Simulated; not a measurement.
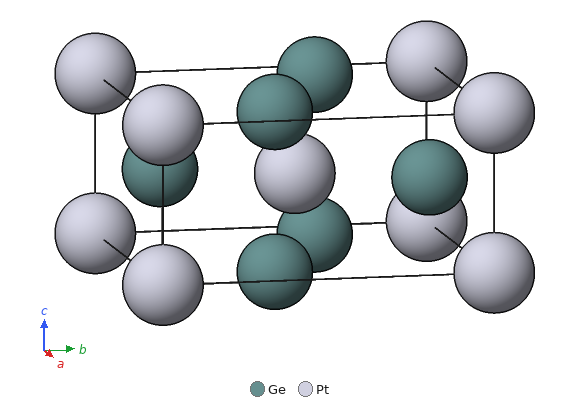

Drawn in the spheres-only manner and seen slightly off an axis. Lines trace the edges of the conventional unit cell.

Ge₂Pt, space group Pnnm (No. 58), a = 5.825 Å, b = 6.273 Å, c = 2.998 Å, α = 90.00°, β = 90.00°, γ = 90.00°. The initial geometry was a structure as deposited in the Crystallography Open Database. Earlier steps of the study may have refined or changed the cell and positions. The program was used for an electronic-structure calculation on it.

This one geometry was computed with an electronic-structure code (DFT, plane waves, PAW) at four levels of theory: PBE, PBE with spin-orbit coupling, r2SCAN and PBEsol.

### Which level gives the highest pressure at this volume, and what does that say about its equilibrium volume?

Highest: PBE (0.0 GPa) and PBE with spin-orbit coupling (-0.2 GPa), which points to the largest equilibrium volume. Lowest, with the smallest volume: PBEsol (-5.3 GPa). Levels within 0.5 GPa of each other can't be told apart.

### How does the band gap change with the level of theory?

All levels give a metal.

### Collect the results in a table.

| level | cutoff (eV) | k-mesh of the run's cell | gap (eV) | pressure (GPa) |
| --- | --- | --- | --- | --- |
| PBE | 420 | 6×6×12 | metal | 0.0 |
| PBE with spin-orbit coupling | 420 | 6×6×12 | metal | -0.2 |
| r2SCAN | 500 | 6×6×12 | metal | -3.8 |
| PBEsol | 420 | 6×6×12 | metal | -5.3 |

Gaps are taken on the k-mesh, the band path or extra points of each run.

Wall times with 6 atoms in the input: PBEsol single point, 94 s; PBE single point, 1.7 min; r2SCAN single point, 2.6 min; PBE single point with spin-orbit coupling, 3.9 min. They ran on one thread of AMD EPYC 9R45 (Zen 5). The times give a sense of scale, and aren't a controlled comparison. The hosts were shared with other jobs. The program was a development build.
